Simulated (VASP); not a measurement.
## Geometry relaxation of Cu (part 2 of 2)

Cu (Fm-3m, 1 atom in the cell); Kohn-Sham DFT of a periodic cell, PBEsol, VASP PAW PBE potentials, recommended, no spin polarisation (VASP 6.6.1); cutoff 600 eV, 12×12×12 k-mesh, fermi-dirac of 0.05 eV. The structure derives from an entry of the Crystallography Open Database.

Geometry of the input (Å; fractional positions):
```
0.0000  1.8075  1.8075
1.8075  0.0000  1.8075
1.8075  1.8075  0.0000
Cu 0.0000  0.0000  0.0000
```

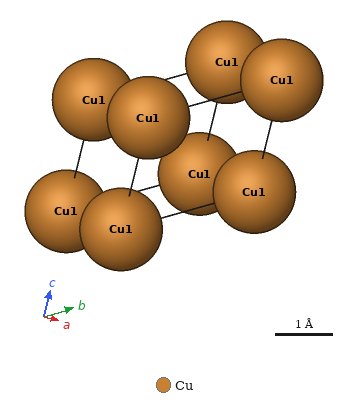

Figure 1. The geometry at step 1 of the log (spheres-only view of the cell of the calculation, seen slightly off an axis; atoms are numbered from 1 in the order of the input).

Parts of OUTCAR, continued
```
  energy-cutoff  :      600.00
  volume of cell :       11.81
 maximum number of plane-waves:       411
   NGX = 11   NGY = 11   NGZ = 11

--------------------------------------- Ionic step        1  -------------------------------------------

 number of electron      11.0000001 magnetization

 Free energy of the ion-electron system (eV)
  ---------------------------------------------------
  ext. energy  EPLUGINS =         0.00000000
  ---------------------------------------------------
  free energy    TOTEN  =        -4.29817700 eV

  energy without entropy =       -4.29545102  energy(sigma->0) =       -4.29681401

------------------------ aborting loop because EDIFF is reached ----------------------------------------

  FORCE on cell =-STRESS in cart. coord.  units (eV):
  Direction    XX          YY          ZZ          XY          YZ          ZX
  --------------------------------------------------------------------------------------
  -------------------------------------------------------------------------------------
  Total       -0.4230210     -0.4230210     -0.4230210      0.0000000      0.0000000      0.0000000
  in kB      -57.3862218    -57.3862218    -57.3862218      0.0000000      0.0000000      0.0000000
  external PRESSURE =     -57.3862218 kB  Pullay stress =       0.0000000 kB

 VOLUME and BASIS-vectors are now :
 -----------------------------------------------------------------------------
  energy-cutoff  :      600.00
  volume of cell :       11.81
      direct lattice vectors                 reciprocal lattice vectors
     0.000000000  1.807500000  1.807500000    -0.276625173  0.276625173  0.276625173
     1.807500000  0.000000000  1.807500000     0.276625173 -0.276625173  0.276625173
     1.807500000  1.807500000  0.000000000     0.276625173  0.276625173 -0.276625173

 POSITION                                       TOTAL-FORCE (eV/Angst)
 -----------------------------------------------------------------------------------
      0.00000      0.00000      0.00000         0.000000     -0.000000     -0.000000
 -----------------------------------------------------------------------------------
    total drift:                                0.000000      0.000000      0.000000

  FREE ENERGIE OF THE ION-ELECTRON SYSTEM (eV)
  ---------------------------------------------------
  free  energy   TOTEN  =        -4.2981770011 eV

  energy  without entropy=       -4.2954510222  energy(sigma->0) =       -4.29681401

--------------------------------------- Ionic step        2  -------------------------------------------

 number of electron      11.0000009 magnetization

------------------------ aborting loop because EDIFF is reached ----------------------------------------

  FORCE on cell =-STRESS in cart. coord.  units (eV):
  Direction    XX          YY          ZZ          XY          YZ          ZX
  --------------------------------------------------------------------------------------
  -------------------------------------------------------------------------------------
  Total        0.2792115      0.2792115      0.2792115      0.0000000      0.0000000     -0.0000000
  in kB       40.2942272     40.2942272     40.2942272      0.0000000      0.0000000     -0.0000000
  external PRESSURE =      40.2942272 kB  Pullay stress =       0.0000000 kB

 VOLUME and BASIS-vectors are now :
 -----------------------------------------------------------------------------
  energy-cutoff  :      600.00
  volume of cell :       11.10
      direct lattice vectors                 reciprocal lattice vectors
     0.000000000  1.770613159  1.770613159    -0.282388052  0.282388052  0.282388052
     1.770613159 -0.000000000  1.770613159     0.282388052 -0.282388052  0.282388052
     1.770613159  1.770613159  0.000000000     0.282388052  0.282388052 -0.282388052

 POSITION                                       TOTAL-FORCE (eV/Angst)
 -----------------------------------------------------------------------------------
      0.00000      1.77061      1.77061         0.000000      0.000000      0.000000
 -----------------------------------------------------------------------------------
    total drift:                               -0.000000     -0.000000     -0.000000

  FREE ENERGIE OF THE ION-ELECTRON SYSTEM (eV)
  ---------------------------------------------------
  free  energy   TOTEN  =        -4.3036191646 eV

  energy  without entropy=       -4.3012340520  energy(sigma->0) =       -4.30242661

--------------------------------------- Ionic step        3  -------------------------------------------

 number of electron      11.0000013 magnetization

 Free energy of the ion-electron system (eV)
  ---------------------------------------------------
  ext. energy  EPLUGINS =         0.00000000
  ---------------------------------------------------
  free energy    TOTEN  =        -4.30673095 eV

  energy without entropy =       -4.30423241  energy(sigma->0) =       -4.30548168

 E-fermi :   7.8107     XC(G=0): -13.1389     alpha+bet :-13.9606

 val. band max:        7.7145190279   @ k =   0.4167   0.4167   0.0000
 cond. band min:       7.8236394022   @ k =   0.5000   0.3333   0.1667
 fundamental gap:      0.1091203743
 Fermi energy:         7.8106711382

 k-point     1 :       0.0000    0.0000    0.0000
  band No.  band energies     occupation
      1      -1.7984      2.00000
      2       4.7391      2.00000
      3       4.7391      2.00000
      4       4.7391      2.00000
      5       5.6232      2.00000
      6       5.6232      2.00000
      7      30.7898      0.00000
      8      33.7107      0.00000
      9      33.7107      0.00000

 k-point     2 :       0.0833    0.0000    0.0000
  band No.  band energies     occupation
      1      -1.5388      2.00000
      2       4.6828      2.00000
      3       4.7883      2.00000
      4       4.7883      2.00000
      5       5.6045      2.00000
      6       5.6045      2.00000
      7      29.1618      0.00000
      8      31.7917      0.00000
      9      33.0082      0.00000

 k-point     3 :       0.1667    0.0000    0.0000
  band No.  band energies     occupation
      1      -0.7823      2.00000
      2       4.5505      2.00000
      3       4.8867      2.00000
      4       4.8867      2.00000
      5       5.5945      2.00000
      6       5.5945      2.00000
      7      24.9095      0.00000
      8      31.2943      0.00000
      9      32.0197      0.00000

 k-point     4 :       0.2500    0.0000    0.0000
  band No.  band energies     occupation
      1       0.3792      2.00000
      2       4.4635      2.00000
      3       4.9064      2.00000
      4       4.9064      2.00000
      5       5.7084      2.00000
      6       5.7084      2.00000
      7      20.6392      0.00000
      8      30.7132      0.00000
      9      31.2695      0.00000

 k-point     5 :       0.3333    0.0000    0.0000
  band No.  band energies     occupation
      1       1.6481      2.00000
      2       4.7169      2.00000
      3       4.8266      2.00000
      4       4.8266      2.00000
      5       5.9378      2.00000
      6       5.9378      2.00000
      7      16.7335      0.00000
      8      30.0095      0.00000
      9      30.8004      0.00000

 [... the levels of 18 k-points are left out ...]

 k-point    24 :      -0.4167    0.1667    0.0000
  band No.  band energies     occupation
      1       3.0763      2.00000
      2       4.3570      2.00000
      3       4.8986      2.00000
      4       5.0135      2.00000
      5       6.1205      2.00000
      6       8.8796      0.00000
      7      12.3840      0.00000
      8      22.9805      0.00000
      9      27.5149      0.00000

 [... further k-points ...]

------------------------ aborting loop because EDIFF is reached ----------------------------------------

  FORCE on cell =-STRESS in cart. coord.  units (eV):
  Direction    XX          YY          ZZ          XY          YZ          ZX
  --------------------------------------------------------------------------------------
  -------------------------------------------------------------------------------------
  Total       -0.0030391     -0.0030391     -0.0030391      0.0000000      0.0000000     -0.0000000
  in kB       -0.4287628     -0.4287628     -0.4287628      0.0000000      0.0000000     -0.0000000
  external PRESSURE =      -0.4287628 kB  Pullay stress =       0.0000000 kB

 VOLUME and BASIS-vectors are now :
 -----------------------------------------------------------------------------
  energy-cutoff  :      600.00
  volume of cell :       11.36
      direct lattice vectors                 reciprocal lattice vectors
     0.000000000  1.784040209  1.784040209    -0.280262742  0.280262742  0.280262742
     1.784040209 -0.000000000  1.784040209     0.280262742 -0.280262742  0.280262742
     1.784040209  1.784040209  0.000000000     0.280262742  0.280262742 -0.280262742

 POSITION                                       TOTAL-FORCE (eV/Angst)
 -----------------------------------------------------------------------------------
      0.00000      0.00000      0.00000        -0.000000     -0.000000      0.000000
 -----------------------------------------------------------------------------------
    total drift:                                0.000000      0.000000      0.000000

  FREE ENERGIE OF THE ION-ELECTRON SYSTEM (eV)
  ---------------------------------------------------
  free  energy   TOTEN  =        -4.3067309549 eV

  energy  without entropy=       -4.3042324131  energy(sigma->0) =       -4.30548168

 reached required accuracy - stopping structural energy minimisation
```

CONTCAR
```
Cu
   1.00000000000000
     0.0000000000000000    1.7840402091154204    1.7840402091154204
     1.7840402091154204   -0.0000000000000000    1.7840402091154204
     1.7840402091154204    1.7840402091154204    0.0000000000000000
  Cu
     1
Direct
     0.0000000000000000    0.0000000000000000    0.0000000000000000

  0.00000000E+00  0.00000000E+00  0.00000000E+00
```

Trajectory as extended XYZ (Å, eV, eV/Å), 3 frames, from step=0 to step=2
```
1
Lattice="0.0000 1.8075 1.8075 1.8075 0.0000 1.8075 1.8075 1.8075 0.0000" Properties=species:S:1:pos:R:3:forces:R:3 step=0 energy=-4.29818
Cu    0.0000    0.0000    0.0000    0.0000   0.0000   0.0000
1
Lattice="0.0000 1.7706 1.7706 1.7706 -0.0000 1.7706 1.7706 1.7706 0.0000" Properties=species:S:1:pos:R:3:forces:R:3 step=1 energy=-4.30362
Cu    0.0000    1.7706    1.7706    0.0000   0.0000   0.0000
1
Lattice="0.0000 1.7840 1.7840 1.7840 -0.0000 1.7840 1.7840 1.7840 0.0000" Properties=species:S:1:pos:R:3:forces:R:3 step=2 energy=-4.30673
Cu    0.0000    0.0000    0.0000    0.0000   0.0000   0.0000
```

Launch command: `mpirun -np 1 vasp_std > vasp.out`.
